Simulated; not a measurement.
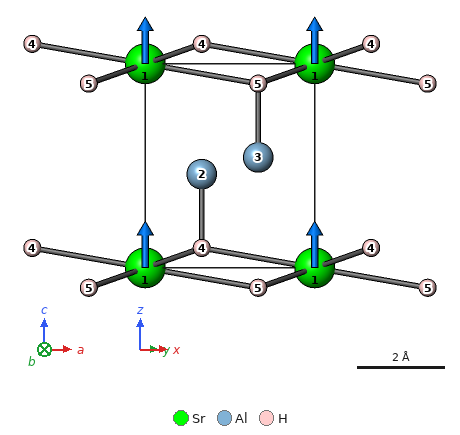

Energy scan for crystalline SrAl$_{2}$H$_{2}$ (P-3m1), in which the whole Sr sublattice is shifted rigidly, along Cartesian [0 0 1], all else fixed. The picture shows the reference cell. The blue arrows give the direction of positive displacement. A ball-and-stick model of the cell of the calculation, seen along the b axis.

Level of theory: DFT PBEsol, scalar-relativistic, plane waves, PAW. Settings: plane-wave cutoff 420 eV; k-point mesh 12 × 12 × 10; occupations gaussian; smearing width 0.15 eV; no spin polarisation. Energies (free energies at the smearing named) are counted from the cell as listed in its source, which wasn't relaxed.

Input
```yaml
crystal:
  lattice:
    - [4.525297939, 0.0, 0.0]
    - [-2.2626489695, 3.9190229748, 0.0]
    - [0.0, 0.0, 4.7214]
  atoms:
    - { symbol: Sr, position: [0.0, 0.0, 0.0] }
    - { symbol: Al, position: [0.3333333333, 0.6666666667, 0.4589] }
    - { symbol: Al, position: [0.6666666667, 0.3333333333, 0.5411] }
    - { symbol: H, position: [0.3333333333, 0.6666666667, 0.0976] }
    - { symbol: H, position: [0.6666666667, 0.3333333333, 0.9024] }
basis:
  ecutwfc: 420
kpoints:
  mp_grid: { grid: [12, 12, 10] }
hamiltonian:
  xc: pbesol
scf:
  occupations: { method: gaussian, width: 0.15 }
output:
  forces: true
  stress: true
  eigenvalues: true
  write_density: true
  write_potential: true
  elf: true
  volumetric_format: npy
```

Command:
```bash
dft run input.yaml --threads 1 --pin off --max-ram 2560MiB --backend cpu --events-out ev --progress --plain --runs-dir out
```

What energies does the calculation give (the displacement: −0.1000, −0.0750, −0.0500, −0.0250, 0.0000, 0.0125, 0.0250, 0.0375, 0.0500, 0.0625, 0.0750, 0.0875, 0.1000 Å)?

Answer.
| displacement (Å) | ΔE (meV/cell) |
| --- | --- |
| −0.1000 | 11.3 |
| −0.0750 | 6.3 |
| −0.0500 | 2.8 |
| −0.0250 | 0.7 |
| 0.0000 | 0.0 |
| 0.0125 | 0.2 |
| 0.0250 | 0.7 |
| 0.0375 | 1.6 |
| 0.0500 | 2.8 |
| 0.0625 | 4.4 |
| 0.0750 | 6.3 |
| 0.0875 | 8.6 |
| 0.1000 | 11.3 |

Points that are alike by symmetry were computed once.

The lowest computed point lies at the displacement 0.00 Å (0.0 meV/cell). The end points stand at 11.3 meV/cell (−0.10 Å) and 11.3 meV/cell (0.10 Å). The curvature at zero is about 2.3 eV/Å² per cell. The well is symmetric. The distortion takes the space group from P-3m1 to P3m1.

Timing: 9 of the runs behind this (PBEsol single point; inputs of 5 atoms) needed 16 to 33 s of wall time each (median 23 s), on one thread of Arm Neoverse V1. The hosts were shared, and the program was a development build.
